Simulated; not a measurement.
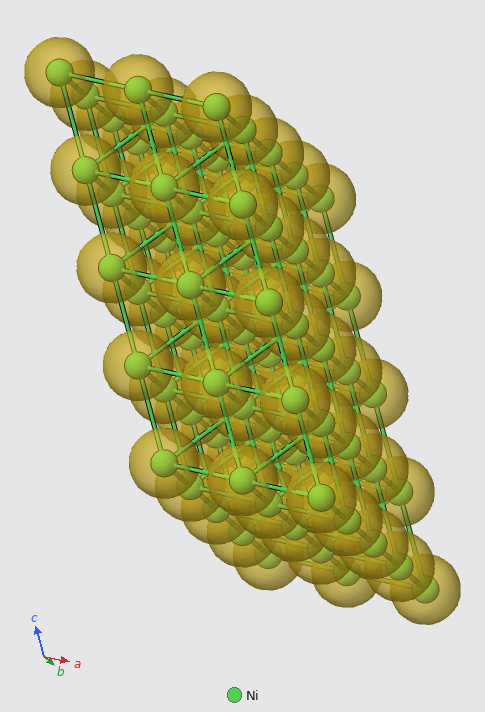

Ni. Isosurface of the valence electron density at 0.8 e/Å³ (yellow), seen at an oblique angle. Sticks mark near contacts.

Space group Im-3m; a cell that goes back to a database of computed crystals (as listed there, or changed since), not necessarily the ambient phase; spin-polarised.

Level of theory: DFT PBE, scalar-relativistic, plane waves, PAW.

In a PAW calculation such maps are meaningful between the atoms, not at the nuclei.

Input file:

```
crystal:
  lattice:
    - [2.8004796047, 2.8004796047, -2.8004796047]
    - [2.8004796047, -2.8004796047, 2.8004796047]
    - [-2.8004796047, -2.8004796047, -2.8004796047]
  atoms:
    - { symbol: Ni, position: [0.0, 0.0, 0.5], spin: 0.64 }
    - { symbol: Ni, position: [0.5, 0.0, 0.5], spin: 0.64 }
    - { symbol: Ni, position: [0.0, 0.5, 0.5], spin: 0.64 }
    - { symbol: Ni, position: [0.5, 0.5, 0.5], spin: 0.64 }
    - { symbol: Ni, position: [0.0, 0.0, 0.0], spin: 0.64 }
    - { symbol: Ni, position: [0.5, 0.0, 0.0], spin: 0.64 }
    - { symbol: Ni, position: [0.0, 0.5, 0.0], spin: 0.64 }
    - { symbol: Ni, position: [0.5, 0.5, 0.0], spin: 0.64 }
basis:
  ecutwfc: 420
kpoints:
  mp_grid: { grid: [16, 16, 16] }
hamiltonian:
  xc: pbe
scf:
  occupations: { method: gaussian, width: 0.15 }
output:
  forces: true
  stress: true
  eigenvalues: true
  populations: true
  write_density: true
  write_potential: true
  elf: true
  volumetric_format: npy
magnetization:
  spin_polarized: true
```

Launched as:

```sh
dft run input.yaml --threads 1 --pin off --max-ram 2560MiB --backend cpu --events-out ev --progress --plain --runs-dir out
```

> How is the density connected at this value?

At this value the density breaks into separate islands; it holds about 85 % of the electrons treated as valence (semicore included). It bridges none of the near contacts. It is pinched off along the shortest Ni–Ni (2.43 Å) contacts. On the grid the lowest density along these lines, outside the cores, is 0.35 e/Å³ (Ni–Ni, 2.43 Å).

> Does the calculation give a band gap?

It is gapless in this calculation (a metal or semimetal).

Timing: the PBE single point behind this (8 atoms in its input) took 1.7 min (wall time) on one thread of AMD EPYC 9R45 (Zen 5), with a peak memory of 1.7 GiB. The host was shared with other jobs. The program was a development build.
